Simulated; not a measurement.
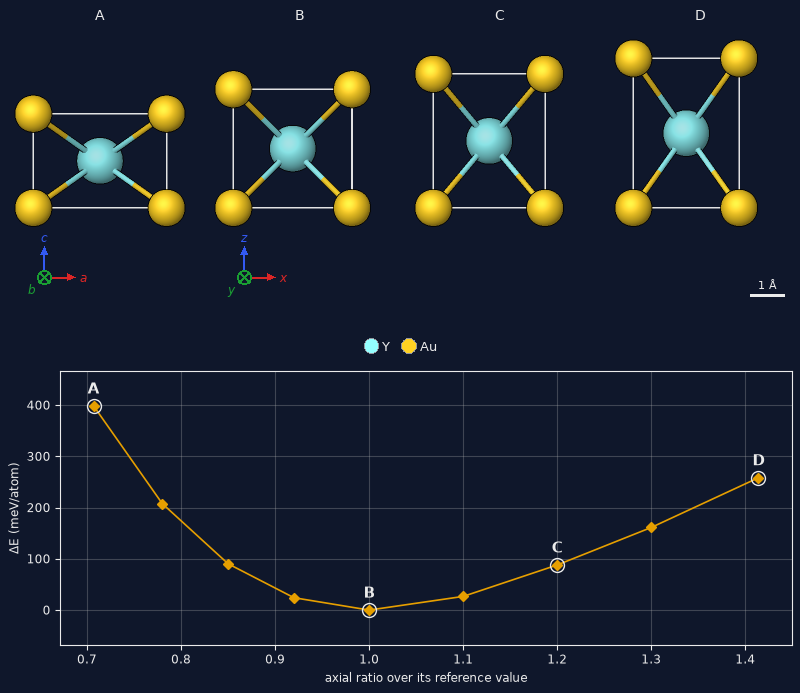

Crystalline YAu (Pm-3m): the ratio of the cell's length along z to its lengths across, counted as 1 for the reference, is changed at fixed volume (a tetragonal or Bain path), with the atoms kept at their fractional coordinates. x, y and z are the Cartesian axes of the input. The lettered frames are marked on the plot. A ball-and-stick model of the cell of the calculation, seen along the b axis.

The calculation used DFT r2SCAN, scalar-relativistic, plane waves, PAW. Set-up: plane-wave cutoff 500 eV; k-point mesh 16 × 16 × 16; occupations gaussian; smearing width 0.15 eV; no spin polarisation. Energies (free energies at the smearing named) are counted from the cell as listed in its source, which wasn't relaxed.

**What does the scan show?**

Of the computed points the lowest is at the relative ratio 1.00, 0 meV/atom. The unrelaxed reference is under a pressure of 2.2 GPa. The distortion takes the space group from Pm-3m to P4/mmm. At the relative ratio 1.414 the cell of the drawing goes a 3.559 → 3.171 Å, b 3.559 → 3.171 Å, c 3.559 → 4.484 Å.

The computed points:

| axial ratio over its reference value | ΔE (meV/atom) |
| --- | --- |
| 0.707 | 398 |
| 0.780 | 208 |
| 0.850 | 90 |
| 0.920 | 24 |
| 1.000 | 0 |
| 1.100 | 27 |
| 1.200 | 88 |
| 1.300 | 161 |
| 1.414 | 258 |

Timing: 8 of the runs behind this (r2SCAN single point; inputs of 2 atoms) took 31 to 46 s of wall time each (median 39 s), on one thread of Arm Neoverse V2. Launch command: `dft run input.yaml --threads 1 --pin off --max-ram 2560MiB --backend cpu --events-out ev --progress --plain --runs-dir out`. The hosts were shared, so the times are rough. The program was a development build.
